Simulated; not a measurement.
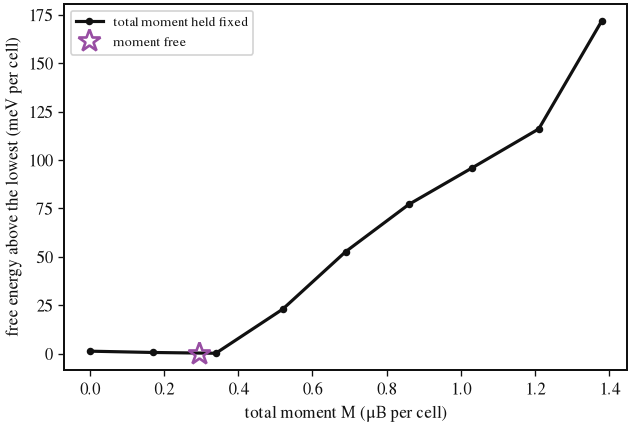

Fixed-spin-moment scan.
System: SrCuO$_{2}$ (Cmcm, 8 atoms in the cell).
Method: DFT, PBE+U, PAW, plane waves, scalar-relativistic; cutoff 420 eV, 5×5×5 k-mesh, Fermi–Dirac smearing of 0.05 eV, collinear spins, U = 2.1 eV on Cu d.

### Which total moment is preferred in this cell?

Among the held moments the energy is lowest at M = 0.3 μB. The best free run ends at M = 0.3 μB, at or below every held value. Antiparallel orders weren't tried, and these are the states found from these starts; lower ones may exist.

### How far does the point at M = 0 lie above the minimum?

About 1.3 meV per cell. That run is non-magnetic, so this is the energy of forming the moments.

Time and hardware: 11 timed runs behind this (inputs of 8 atoms) took 6.9 to 23 s of wall time each (median 11 s), on 2 threads of Intel Xeon Platinum 8488C (Sapphire Rapids). The hosts were shared, and the program was a development build.
